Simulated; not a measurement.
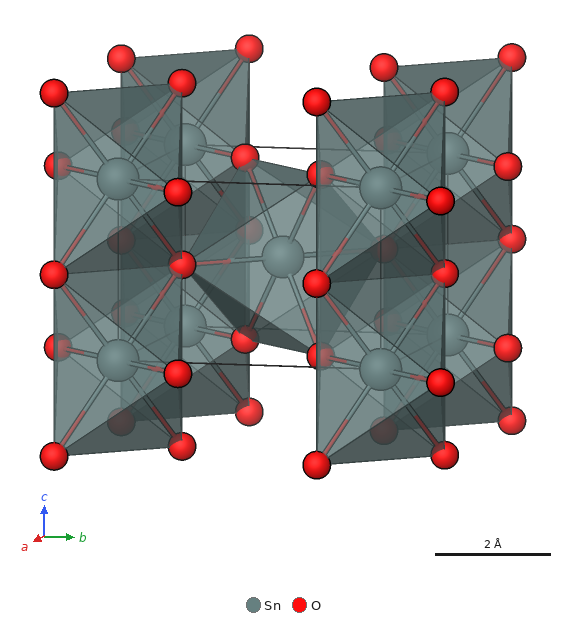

**Figure 1.** The structure as given in the input (polyhedral view of the cell of the calculation, seen slightly off an axis; polyhedra are completed across the faces of the cell).

# Geometry relaxation, with input and output: SnO$_{2}$

The run: geometry relaxation of SnO$_{2}$ (6 atoms in the cell). Method and program: DFT LDA, scalar-relativistic, plane waves, PAW, PAW set soft_1, no spin polarisation.

The structure derives from a Materials Project entry.

**The program's output**
```
Warning: [file] the record states the generating functional pbe (its physics header spells it `PBE`), which answers neither for hamiltonian.xc's functional nor for the lda family's — results may be inconsistent (PPs are generated against a specific XC)
Warning: [file] the record states the generating functional pbe (its physics header spells it `PBE`), which answers neither for hamiltonian.xc's functional nor for the lda family's — results may be inconsistent (PPs are generated against a specific XC)
Warning: output.stress: scf.convergence.dr2_threshold = 1e-7 eV (the SCF's general default) is looser than the 6e-10 eV advised for a printed stress (1e-10 eV for each atom of the cell: 6). What an SCF threshold leaves in a stress goes as its square root, and in the free energy as the threshold itself, and one threshold admits the most on a small cell: of the crystals measured, under no hybrid functional and no lock of the moments, on runs that ended without the residual-converged pass, on stresses that held no estimate of that error, the worst erred by over 100 MPa in a component at 1e-7 eV an atom and by under 5 at 1e-10. Every solve of this run answers to scf.convergence.dr2_threshold, and the tensor of one is reported: a single SCF on the reported geometry and on this run's grids (its basis.xc_grid and basis.ecutrho_ratio typed), with scf.convergence.dr2_threshold at 6e-10 eV or tighter, prints it and tightens no other solve. Else set scf.convergence.dr2_threshold to 6e-10 eV or tighter. The threshold is an SCF's pass mark: one that does not reach it within its budget of iterations ends unconverged, or closes short of it on a stop that the run arms, and scf.convergence.dr2_threshold's page says what that costs each kind of run
Engine: dft, aarch64-unknown-linux-gnu
Pseudopotentials: kind: paw
Pseudopotential: Sn, paw, valence charge 14, recommended cutoff 420 eV (normal), [file]
Pseudopotential: O, paw, valence charge 6, recommended cutoff 420 eV (normal), [file]
Functional definition: SPW92
  exchange = slater_x
  correlation = pw_c
Crystal: 6 atoms, lattice volume = 71.053 Å³
Basis set: ecut = 520 eV, 1931 PW (Γ)
Bands: 32, of which v1, the nominal top of the filled ones, is band 26 counted from 1 (25 counted from 0)
Symmetry: 8 space group operations
Space group: Pnnm (ITA 58), of the structure as read, at distance tolerance 4.1e-5 Å
k-points: 96 of 360
Non-local potential: Sn, projectors of the file, l = 0: 2, l = 1: 2, l = 2: 2, l = 3: 1
Non-local potential: O, projectors of the file, l = 0: 2, l = 1: 2, l = 2: 1
PAW form: soft (Blöchl's): semilocal exchange-correlation on the pseudo side does not see the compensation charge
PAW frozen core: Sn, regenerated for the run's functional, and the local potential with it (the file was generated under x = pbe(κ = 0.804, μ = 0.2195149727645171), c = pbe(β = 0.06672455060314922))
PAW frozen core: O, regenerated for the run's functional, and the local potential with it (the file was generated under x = pbe(κ = 0.804, μ = 0.2195149727645171), c = pbe(β = 0.06672455060314922))
PAW one-centre angular grid: Sn, 590 points (default); XC on 64 Gauss nodes
PAW one-centre angular grid: O, 110 points (default); XC on 64 Gauss nodes
Initial density: superposition of atomic densities (chi_scale 0.1, normalization cell, long waves kept (reshape's long-wave potential 0.00 eV rms))
Initial wavefunctions: pseudopotential atomic-orbital guess
Functional: x = slater, c = lda
SCF iter   1: F=—  HF=-13981.287366 eV  |F-HF|=—  |Δ(HF+E_count)|=         —  Δρ=6.99e-2  dr2=2.63e0  ethr=3.10e-3  ⟨swp⟩=6.1  Hψ=14010  notcnv=0  defer=3
preconditioner: auto → Resta (q_TF=auto, 2.590 Å⁻¹)  ε∞=3.5  [insulator: Δε(μ)=1.624 eV  Ē_g=20.000 eV  σ=0.050 eV  W_gap=1.00  n_scr=18 (ndim 8)  ℏωp=31.8 eV  f_vac=0.000  D(μ)=0.00/eV (n_scr^D=0)  ε∞_Penn≈3.5]
SCF iter   2: F=—  HF=-13980.738502 eV  |F-HF|=—  |Δ(HF+E_count)|=   5.49e-1  Δρ=3.50e-2  dr2=6.49e-1  ethr=3.10e-3  ⟨swp⟩=3.0  Hψ=6738  notcnv=0  defer=174
SCF iter   3: F=—  HF=-13980.563260 eV  |F-HF|=—  |Δ(HF+E_count)|=   1.75e-1  Δρ=4.95e-3  dr2=1.48e-2  ethr=1.25e-3  ⟨swp⟩=2.7  Hψ=5289  notcnv=0  defer=174
SCF iter   4: F=—  HF=-13980.561748 eV  |F-HF|=—  |Δ(HF+E_count)|=   1.51e-3  Δρ=8.76e-4  dr2=3.49e-4  ethr=2.85e-5  ⟨swp⟩=2.7  Hψ=5464  notcnv=0  defer=174
SCF iter   5: F=—  HF=-13980.561853 eV  |F-HF|=—  |Δ(HF+E_count)|=   1.05e-4  Δρ=1.24e-4  dr2=1.12e-5  ethr=6.71e-7  ⟨swp⟩=2.1  Hψ=4976  notcnv=0  defer=174
SCF iter   6: F=-13980.561851 eV  HF=-13980.561851 eV  |F-HF|=3.22e-7  |Δ(HF+E_count)|=   1.63e-6  Δρ=2.78e-5  dr2=4.93e-7  ethr=4.81e-9  ⟨swp⟩=17.1  Hψ=31215  notcnv=0
SCF 1 converged in 6 iterations: F = -13980.561851 eV  dr2 = 4.93e-7
  greatest PAW one-centre occupation: 0.998 electrons in one spin orbital (limit 2), on the Sn atom at site 0 (counted from 0), in its partial waves of l = 2
relax step   1: F+E_penalty+E_count = -13980.56185110 eV  Δ(F+E_penalty+E_count) = +0.000e0 eV  max|allowed force component| = 2.829e-4 eV/Å  Δτ_max = 0.0000 Å  (6 SCF iters, dr2 threshold 2.50e-6 eV, accepted)
Initial density: handed on by an earlier stage of this run
Initial wavefunctions: those handed on with the density
iter 1 solved again at ethr=9.49e-10 eV; its pass at ethr=3.10e-3 eV (dr2=4.93e-7 eV) is discarded
SCF iter   1: F=—  HF=-13980.561851 eV  |F-HF|=—  |Δ(HF+E_count)|=         —  Δρ=2.78e-5  dr2=4.93e-7  ethr=9.49e-10  ⟨swp⟩=1.0  Hψ=8450  notcnv=0
preconditioner: auto → Resta (q_TF=auto, 2.590 Å⁻¹)  ε∞=3.7  [insulator: Δε(μ)=1.184 eV  Ē_g=19.513 eV  σ=0.050 eV  W_gap=1.00  n_scr=18 (ndim 8)  ℏωp=31.8 eV  f_vac=0.017  D(μ)=0.00/eV (n_scr^D=0)  ε∞_Penn≈3.7]
SCF iter   2: F=-13980.561851 eV  HF=-13980.561851 eV  |F-HF|=8.53e-9  |Δ(HF+E_count)|=   9.86e-8  Δρ=9.89e-6  dr2=7.89e-8  ethr=1.92e-10  ⟨swp⟩=8.6  Hψ=22774  notcnv=0
SCF 2 converged in 2 iterations: F = -13980.561851 eV  dr2 = 7.89e-8
  greatest PAW one-centre occupation: 0.998 electrons in one spin orbital (limit 2), on the Sn atom at site 1 (counted from 0), in its partial waves of l = 2
relax step   2: F+E_penalty+E_count = -13980.56185132 eV  Δ(F+E_penalty+E_count) = -2.150e-7 eV  max|allowed force component| = 2.800e-4 eV/Å  Δτ_max = 0.0000 Å  (2 SCF iters, accepted)
SCF converged after 2 iterations
Free energy (F): -13980.561851 eV
Harris-Foulkes:  -13980.561851 eV  (|F-HF|=8.53e-9)
Internal energy: -13980.561851 eV  (E = F + TS)
E sigma→0 (E₀):  -13980.561851 eV
Fermi energy:    9.893821 eV
--- Per-component energies (eV) ---
  E_band       = -123.986864
  E_kinetic    = 1016.760124
  E_local      = -3153.348662  (includes V_loc(G=0)·N_el)
  E_nonlocal   = 519.154962
  E_hartree    = 1429.347773
  E_xc         = -529.918690
  E_vxc        = -523.051638  (∫ρ·V_xc dr)
  E_paw        = -9068.096348  (= ΣΔE_a)
  E_vpaw       = -842.188372  (= ΣTr[D̂ρ^β])
  E_aug_tail   = 0.001065  (compensation charges beyond the density's cutoff)
  E_ewald      = -4195.699544
  E_core_change = 1.237468  (= ΣΔE_core)
  E_smearing   = -0.000000  (= −TS)
  E_closure    = -0.000000  (closes the sum)
  Σ components = -13980.561851   (vs F -13980.561851, Δ=0.00e0)
--- Forces (eV/Å), atoms counted from 1 ---
  atom   1  Sn     0.00000000     0.00000000     0.00000000
  atom   2  Sn    -0.00000000    -0.00000000     0.00000000
  atom   3  O      0.00028003    -0.00014414     0.00000000
  atom   4  O      0.00028003     0.00014414     0.00000000
  atom   5  O     -0.00028003    -0.00014414     0.00000000
  atom   6  O     -0.00028003     0.00014414     0.00000000
  max |Σ_I F_I| component: 0.00e0 eV/Å
--- Stress (GPa, compression-positive) ---
        0.002374       0.000000       0.000000
        0.000000       0.000637       0.000000
        0.000000       0.000000       0.000190
  P = ⅓ Tr σ = 0.0011 GPa (0.011 kbar)
--- Band table (eV; the first three rows and the last of 96) ---
  k-point 0: bands = ["-11.7127", "-10.9374", "-10.6541", "-10.6335", "-10.6335", "-10.5519", "-10.4934", "-10.3965", "-10.3747", "-10.3747", "-9.5003", "-7.5334", "-7.5332", "-5.6669", "1.0166", "5.1255", "5.1282", "5.2224", "6.0880", "7.2251", "7.3786", "8.0364", "8.0366", "8.5009", "8.5010", "9.3017", "10.4860", "15.2717", "15.4106", "15.4117", "19.4353", "19.5811"]
  k-point 1: bands = ["-11.6641", "-10.8760", "-10.7313", "-10.7312", "-10.6349", "-10.5611", "-10.4890", "-10.3969", "-10.3898", "-10.3898", "-9.4452", "-7.3699", "-7.3698", "-5.7435", "0.9988", "5.1412", "5.2208", "5.2234", "6.1553", "6.5047", "7.3196", "7.6328", "7.6330", "8.5363", "8.5365", "9.2135", "11.1521", "15.4891", "15.8449", "15.8459", "18.6785", "20.3192"]
  k-point 2: bands = ["-11.5304", "-10.9596", "-10.9596", "-10.7415", "-10.5812", "-10.5740", "-10.4768", "-10.4213", "-10.4213", "-10.3986", "-9.2607", "-6.9704", "-6.9702", "-5.9845", "0.9764", "4.9981", "5.2310", "5.4767", "5.4788", "6.3536", "6.8141", "6.8147", "7.0013", "8.4943", "8.4946", "8.9590", "12.4056", "15.9204", "16.8906", "16.8915", "18.0626", "21.0121"]
  k-point 95: bands = ["-11.4425", "-11.4425", "-10.9796", "-10.9796", "-10.4960", "-10.4960", "-10.4165", "-10.4165", "-10.3776", "-10.3776", "-7.4745", "-7.4745", "-6.0964", "-6.0964", "1.1053", "1.1053", "4.1423", "4.1423", "6.6787", "6.6787", "6.8742", "6.8742", "8.3168", "8.3168", "8.4568", "8.4568", "14.0313", "14.0313", "17.9739", "17.9739", "20.0880", "20.0880"]
--- Relaxed structure (2 steps of the walk, 2 accepted, 0 SCFs on fresh bases) ---
  F+E_penalty+E_count = -13980.56185132 eV   max|allowed force component| = 2.800e-4 eV/Å
  atoms:
    - { symbol: Sn, position: [0.5, 0.5, 0.5] }
    - { symbol: Sn, position: [0.0, 0.0, 0.0] }
    - { symbol: O, position: [0.3059920358, 0.3061675029, 0.0] }
    - { symbol: O, position: [0.8059920358, 0.1938324971, 0.5] }
    - { symbol: O, position: [0.1940079642, 0.8061675029, 0.5] }
    - { symbol: O, position: [0.6940079642, 0.6938324971, 0.0] }
```

**Trajectory as extended XYZ (Å, eV, eV/Å), 2 frames, from step=1 to step=2**
```
6
Lattice="4.7201 0.0000 0.0000 0.0000 4.7206 0.0000 0.0000 0.0000 3.1888" Properties=species:S:1:pos:R:3:forces:R:3 step=1 energy=-13980.56185
Sn    2.3601    2.3603    1.5944    0.0000   0.0000   0.0000
Sn    0.0000    0.0000    0.0000    0.0000   0.0000   0.0000
O     1.4443    1.4453    0.0000    0.0003  -0.0001   0.0000
O     3.8044    0.9150    1.5944    0.0003   0.0001   0.0000
O     0.9157    3.8056    1.5944   -0.0003  -0.0001   0.0000
O     3.2758    3.2753    0.0000   -0.0003   0.0001   0.0000
6
Lattice="4.7201 0.0000 0.0000 0.0000 4.7206 0.0000 0.0000 0.0000 3.1888" Properties=species:S:1:pos:R:3:forces:R:3 step=2 energy=-13980.56185
Sn    2.3601    2.3603    1.5944    0.0000   0.0000   0.0000
Sn    0.0000    0.0000    0.0000    0.0000   0.0000   0.0000
O     1.4443    1.4453    0.0000    0.0003  -0.0001   0.0000
O     3.8044    0.9150    1.5944    0.0003   0.0001   0.0000
O     0.9157    3.8056    1.5944   -0.0003  -0.0001   0.0000
O     3.2758    3.2753    0.0000   -0.0003   0.0001   0.0000
```

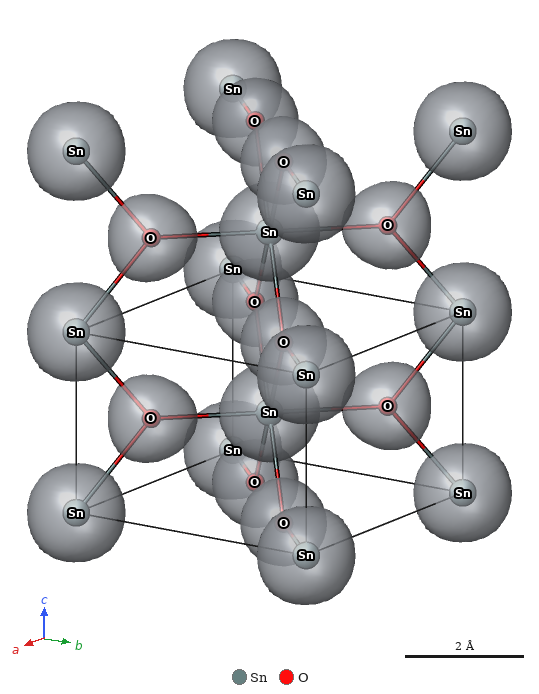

**Figure 2.** Isosurface of the valence charge density (pseudo) at 1 e/Å³ (grey), seen at an oblique angle. Sticks mark near contacts. The outline is the cell set on symmetry axes. At this value the density breaks into separate islands; it holds about 70 % of the electrons treated as valence (semicore included). It is pinched off along the Sn–O (2.04 Å) contacts. On the grid the lowest density along these lines, outside the cores, is 0.66 e/Å³ (Sn–O, 2.04 Å). The fields are those of the smooth PAW valence density.

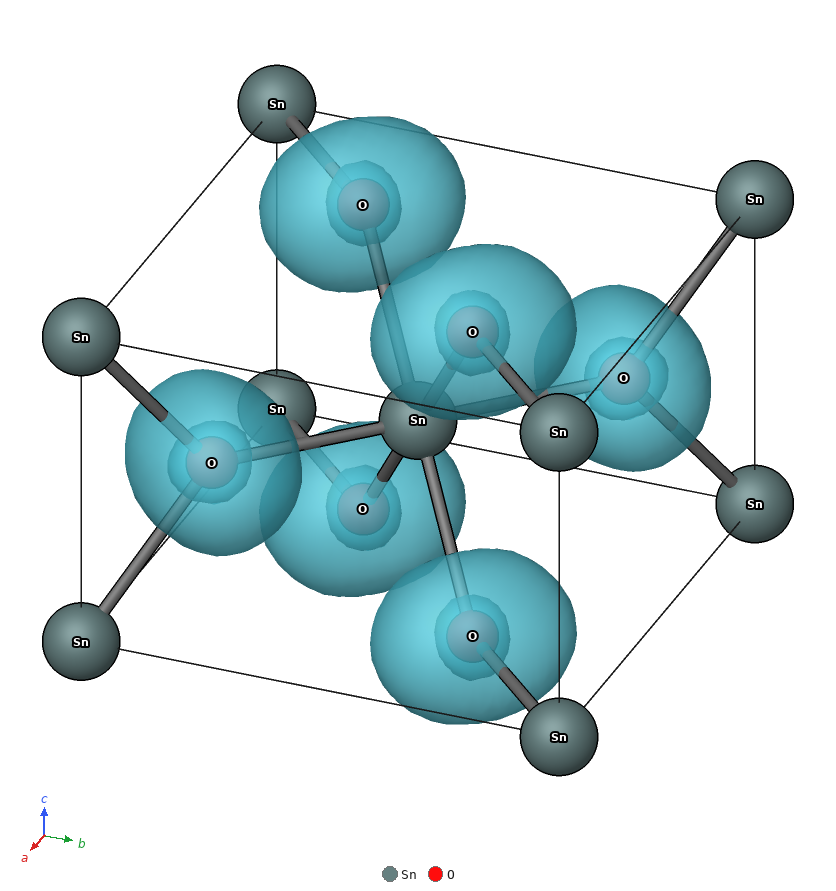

**Figure 3.** Isosurface of the electron localisation function at 0.7 (cyan), seen at an oblique angle. Only the valence region is drawn (cores and ρ < 0.01 e/Å³ removed). Sticks mark near contacts. The outline is the cell set on symmetry axes. Along the contacts the grid gives the following. Sn–O (2.04 Å): the ELF is about 0.25 at the midpoint.

The run was set up as follows.

**Input file**
```yaml
crystal:
  lattice:
    - [4.7201335214, 0.0, 0.0]
    - [0.0, 4.7206343117, 0.0]
    - [0.0, 0.0, 3.1888226872]
  atoms:
    - { symbol: Sn, position: [0.5, 0.5, 0.5] }
    - { symbol: Sn, position: [0.0, 0.0, 0.0] }
    - { symbol: O, position: [0.3059920358, 0.3061675029, 0.0] }
    - { symbol: O, position: [0.8059920358, 0.1938324971, 0.5] }
    - { symbol: O, position: [0.1940079642, 0.8061675029, 0.5] }
    - { symbol: O, position: [0.6940079642, 0.6938324971, 0.0] }
basis:
  ecutwfc: 520.0
kpoints:
  mp_grid: { grid: [6, 6, 10] }
hamiltonian:
  xc: lda
  pseudopotentials: { kind: paw, paw: { folder: soft_1 } }
scf:
  occupations: { method: gaussian, width: 0.05 }
output:
  forces: true
  stress: true
  eigenvalues: true
  write_density: true
  write_potential: true
  elf: true
  volumetric_format: npy
relax:
  adjacent_minimum: "off"
  f_tol: 0.01
  max_steps: 30
```

Launch command:
```bash
dft run input.yaml --threads 2 --pin off --max-ram 4096MiB --backend cpu --events-out ev --progress --plain --runs-dir out
```

**Key numbers**

```csv
quantity,value
outcome,converged
space group (tolerance 0.01 Å),P4₂/mnm (136)
electrons treated,52
free energy,−13980.5619 eV
Fermi energy,9.894 eV
gap on the k-point mesh,1.18 eV
pressure,0.00 GPa
final volume,71.05 Å³
largest force (length of the vector) at the end,under 0.001 eV/Å
final cell,"a = 4.720 Å, b = 4.721 Å, c = 3.189 Å, α = 90.00°, β = 90.00°, γ = 90.00°"
hardware,"2 threads of Arm Neoverse N1, 98 GiB of memory available, shared host"
wall time,29 s (CPU time 57 s)
peak memory,0.48 GiB
```

The program warns: the PAW datasets were made with another functional; the SCF threshold is looser than advised for the printed stress.
